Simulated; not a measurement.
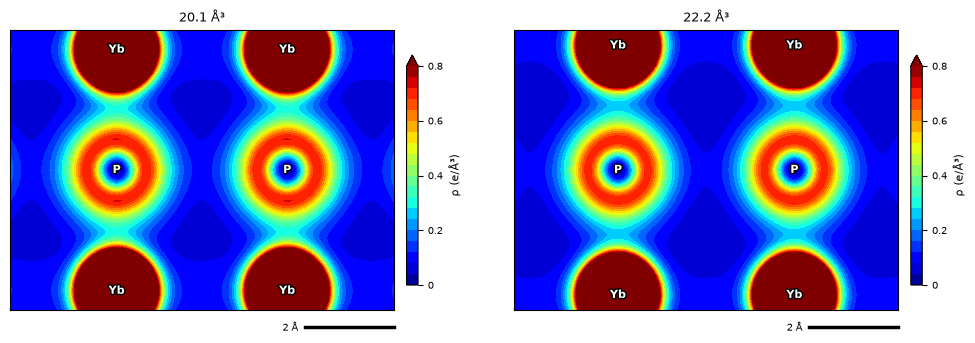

YbP. The valence pseudo-density of cells scaled evenly to different volumes (given per atom above each panel), on the (11̄0) plane of each (indices in the axes of the cell below), at one length scale and on one colour scale.

No Hubbard U on the f states and no spin–orbit coupling; the program warned that a starting moment wasn't kept; spin-polarised, but the moments vanished.

Theory: Kohn-Sham DFT of a periodic cell, PBEsol, built-in PAW.

In a PAW calculation such maps are meaningful between the atoms, not at the nuclei.

The largest cell:

```yaml
crystal:
  lattice:
    - [0.00000, 2.81228, 2.81228]
    - [2.81228, 0.00000, 2.81228]
    - [2.81228, 2.81228, 0.00000]
  atoms:
    - { symbol: Yb, position: [0.50000, 0.50000, 0.50000] }
    - { symbol: P, position: [0.00000, 0.00000, 0.00000] }
```

| volume (Å³/atom) | Yb–P contact in the plane (Å) | ρ at its midpoint (e/Å³) | pressure (GPa) | 
| --- | --- | --- | --- |
| 20.10 | 2.719 | 0.305 | 3.4 | 
| 20.53 | 2.738 | ? | ? | 
| 22.24 | 2.812 | 0.262 | −3.8 | 

Q: What values belong in the row with question marks?

A: Over the known rows ln ρ falls by 1.63 per Å of Yb–P distance (the line through the two), which gives 0.296 e/Å³ at 2.738 Å; the calculation gives 0.295 e/Å³. For the pressure, a straight line in volume between the neighbouring rows gives 2.0 GPa; the calculation gives 1.7.

Run times: 3 timed runs behind this (PBEsol single point; inputs of 2 atoms) needed 4 to 4.4 s of wall time each, on 2 threads of Intel Xeon Platinum 8259CL (Skylake/Cascade Lake). Launch command: `dft run input.yaml --threads 2 --pin off --max-ram 5632MiB --backend cpu --events-out ev --progress --plain --runs-dir out`. The hosts were shared, so the times are rough. The program was a development build.
